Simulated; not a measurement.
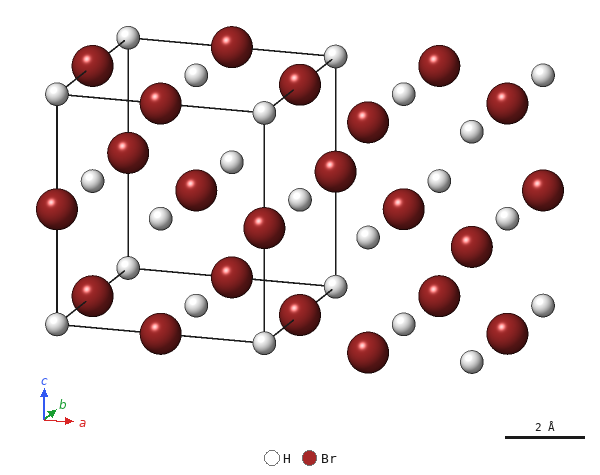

Reference structure: a symmetric starting cell of HBr. The picture is a ball-and-stick view of the conventional cell (4 times the calculation's cell), repeated 2 × 1 × 1 with one cell outlined, seen slightly off an axis. Lengths and directions refer to the drawn axes.

Level of theory: DFT r2SCAN, scalar-relativistic, plane waves, PAW. Set-up: plane-wave cutoff 500 eV; k-point mesh 12 × 12 × 12; occupations gaussian; smearing width 0.1 eV; no spin polarisation.

The variant: The cell is strained by −2.4 % along a and −0.9 % across it (volume −4.1 %), the atoms keeping their fractional coordinates. No relaxation follows. The starting cell wasn't computed here and needn't be at equilibrium, so the pressure needn't be due to the change alone.

> What is the effect?

The space group stays Fmmm (No. 69). The pressure is −8.1 GPa (not all of it need come from the change, since the unchanged cell can be under pressure at this level too). The principal stresses (compression positive) are −4.2 GPa along c, −8.6 GPa along b, −11.6 GPa along a. All forces vanish by symmetry.

Drawn alike, the variant:

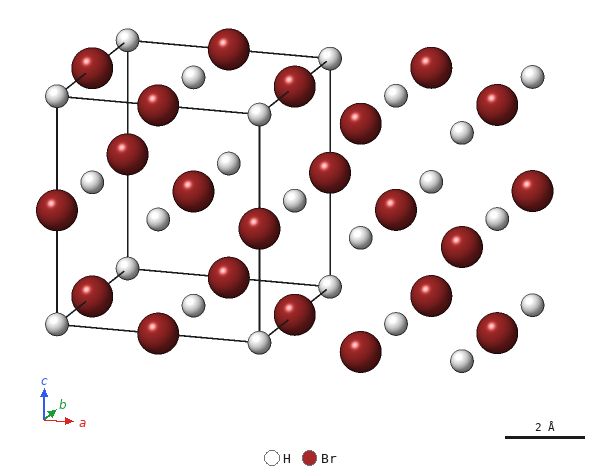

The r2SCAN single point behind this (2 atoms in its input) needed 10 s of wall time on one thread (processor not recorded). The program was a development build.
